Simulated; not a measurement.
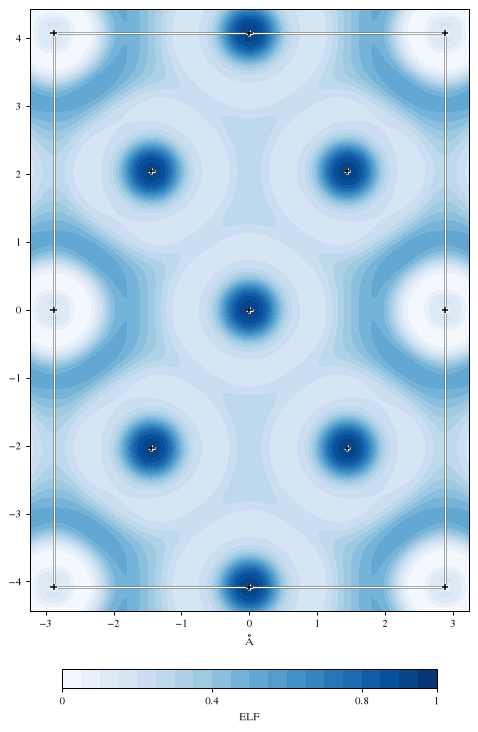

The electron localisation function on a plane through atoms (crosses mark nuclei in the plane).

Method: DFT PBEsol, scalar-relativistic, plane waves, PAW.

Candidates:
A. Ta, a = 2.86 Å, b = 2.86 Å, c = 4.67 Å, α = 90.00°, β = 90.00°, γ = 109.47°. Space group Im-3m; computed pressure about −4 GPa in this cell.
B. AlCu$_{3}$, a = 5.77 Å, b = 5.77 Å, c = 5.77 Å, α = 90.00°, β = 90.00°, γ = 90.00°. Space group Fm-3m; a cell that goes back to a database of computed crystals (as listed there, or changed since), not necessarily the ambient phase; computed without spin polarisation.
C. Ta$_{2}$N, a = 5.26 Å, b = 9.12 Å, c = 4.91 Å, α = 90.00°, β = 91.72°, γ = 90.00°. Space group C2/m; a structure from a database of computed crystals, not necessarily the ambient phase; changed on purpose from its base cell (strain -0.0300 x Voigt [0, 0, 0, 0, 1, 0], atoms carried along); computed without spin polarisation.

Which system is this?

Answer. Candidate B: AlCu$_{3}$ on the (011) plane of the conventional cell, which holds Al and Cu. Al–Cu (2.50 Å): the ELF is about 0.40 at the midpoint. Cu–Cu (2.50 Å): the ELF is about 0.25 at the midpoint; no shared electron pair shows on this line.

Wall-clock times: PBEsol single point (2 runs, 2 to 9 atoms), 10 to 54 s each on 2 threads; PBEsol cell relaxation (4 atoms), 35 s on one thread. They ran on various AMD EPYC and Intel Xeon processors. Each time covers all that its run computed. The hosts were shared, so the times are rough. The program was a development build.
